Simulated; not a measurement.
Consider NaAl₈Ga₈P₁₆ (cell charge +1, with a compensating background) (cell with a defect).

Input

```
crystal:
  lattice:
    - [0.0, -7.7921502988, 5.5019999418]
    - [0.0, 7.7921502988, 5.5019999418]
    - [-7.7921502988, 0.0, -5.5019999418]
  atoms:
    - { symbol: Al, position: [0.4997867916, 0.2504350711, 0.2499065896] }
    - { symbol: Al, position: [0.2583674773, 0.5090350262, 0.2583914644] }
    - { symbol: Al, position: [0.7498814396, 0.0005185518, 0.2414003342] }
    - { symbol: Al, position: [-0.0002137769, 0.7504322317, 0.2499073032] }
    - { symbol: Al, position: [0.7497008271, 0.491844265, 0.7499191434] }
    - { symbol: Al, position: [1.0115748045, 0.2595405399, 0.7509711555] }
    - { symbol: Al, position: [0.4920851051, 0.743524845, 0.7491168594] }
    - { symbol: Al, position: [0.2411860864, 0.0003219044, 0.7499022685] }
    - { symbol: Ga, position: [0.4889821789, -0.0036575949, 0.4881098358] }
    - { symbol: Ga, position: [0.2497937411, 0.250176216, 0.499639693] }
    - { symbol: Ga, position: [0.7497677148, 0.7463216325, 0.4920043861] }
    - { symbol: Ga, position: [-0.0004971177, 0.5003925926, 0.4996241242] }
    - { symbol: Ga, position: [0.7495494394, 0.2558172415, 1.0071228844] }
    - { symbol: Ga, position: [1.0074549335, 1.0000530394, 1.0073717376] }
    - { symbol: Ga, position: [0.5000199365, 0.5004003497, 1.0001420574] }
    - { symbol: Ga, position: [0.249790507, 0.7506862617, 1.0001457866] }
    - { symbol: P, position: [0.2526422467, 0.0011343422, 0.0013948691] }
    - { symbol: P, position: [0.0069598919, 0.2600721873, 0.0080503739] }
    - { symbol: P, position: [0.4987548914, 0.749387185, 0.0012129544] }
    - { symbol: P, position: [0.7504780478, 0.5032799266, 0.0013962732] }
    - { symbol: P, position: [0.4990087985, 0.2517963268, 0.4984257509] }
    - { symbol: P, position: [0.7507818394, 0.0056632922, 0.4893714105] }
    - { symbol: P, position: [0.2474279587, 0.4980766951, 0.4985694082] }
    - { symbol: P, position: [0.0011495365, 0.7496235883, 0.4984123272] }
    - { symbol: P, position: [0.7490704703, 0.2511986482, 0.2520329203] }
    - { symbol: P, position: [0.4984072065, 0.4975753493, 0.2477437032] }
    - { symbol: P, position: [1.0005776206, 0.9997347948, 0.2520599448] }
    - { symbol: P, position: [0.2469223737, 0.7490676744, 0.2477313486] }
    - { symbol: P, position: [1.000813731, 0.5027669143, 0.7498994572] }
    - { symbol: P, position: [0.2521157974, 0.2514397092, 0.7498867235] }
    - { symbol: P, position: [0.751501615, 0.7427780797, 0.7546672884] }
    - { symbol: P, position: [0.4830834531, 0.9961578794, 0.7479022032] }
    - { symbol: Na, position: [0.7536864949, 0.0025666963, 0.7531350581] }
  host:
    lattice:
      - [3.8960751494, 0.0, 0.0]
      - [0.0, 3.8960751494, 0.0]
      - [0.0, 0.0, 5.5019999418]
    atoms:
      - { symbol: Al, position: [0.5, 0.5, 0.5] }
      - { symbol: Ga, position: [0.0, 0.0, 0.0] }
      - { symbol: P, position: [0.0, 0.5, 0.2511565517] }
      - { symbol: P, position: [0.5, 0.0, 0.7488434483] }
total_charge: 1
basis:
  ecutwfc: 420
  xc_grid: 2
kpoints:
  mp_grid: { grid: [2, 2, 2], shift: [0.5, 0.5, 0.5] }
hamiltonian:
  xc: pbe
scf:
  occupations: { method: gaussian, width: 0.01 }
output:
  forces: true
  stress: false
  eigenvalues: true
  charged_corrections:
    defect_position: [0.75, 0.0, 0.75]
    epsilon: [[11.5754, 0.0, 0.0], [0.0, 11.5754, 0.0], [0.0, 0.0, 11.6347]]
  write_density: true
  write_potential: true
  elf: true
  volumetric_format: npy
relax:
  adjacent_minimum: "off"
  f_tol: 0.025
  max_steps: 45
```

Command:

```sh
dft run input.yaml --threads 4 --pin off --max-ram 10240MiB --backend cpu --events-out ev --progress --plain --runs-dir out
```

The fields are those of the run's last geometry, not of the input's.

Level of theory: DFT PBE, scalar-relativistic, plane waves, PAW.

Question: What will maps of the valence pseudo-density and electron localisation function show?

Answer: Al–P (2.36 Å): ρ at the midpoint is about 0.53 e/Å³; the ELF peaks at about 0.95 between the atoms, as expected for a shared electron pair.
Ga–P (2.37 Å): ρ is about 0.51 e/Å³ halfway; the ELF peaks at about 0.90 in the valence shell of P, 0.7 Å from its nucleus, and is about 0.75 at the midpoint.
Na–P (2.49 Å): the density is about 0.24 e/Å³ at the midpoint; the ELF peaks at about 0.75 in the valence shell of P, 0.8 Å from its nucleus, and is about 0.40 at the midpoint.

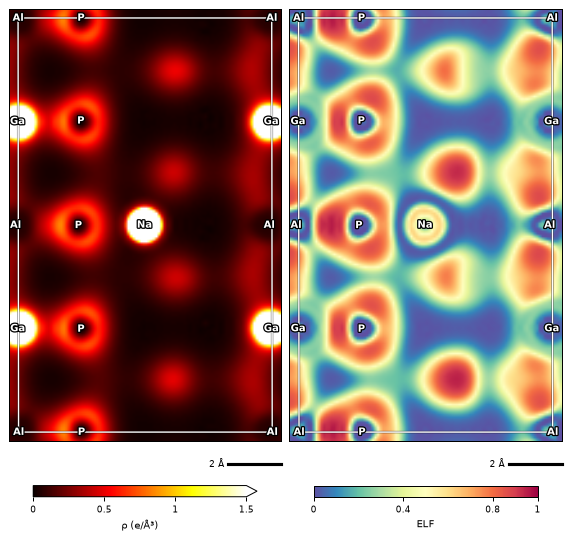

Computed valence pseudo-density and electron localisation function on the (101) plane of the calculation cell, in this order. 

The density is the valence pseudo-density of a PAW calculation; it isn't the true density close to the nuclei.

The PBE relaxation behind this (33 atoms in its input) took 30 s (wall time) on 4 threads of Intel Xeon 6975P-C (Granite Rapids), with a peak memory of 2 GiB. The machine was shared, so the time is rough. The program was a development build.
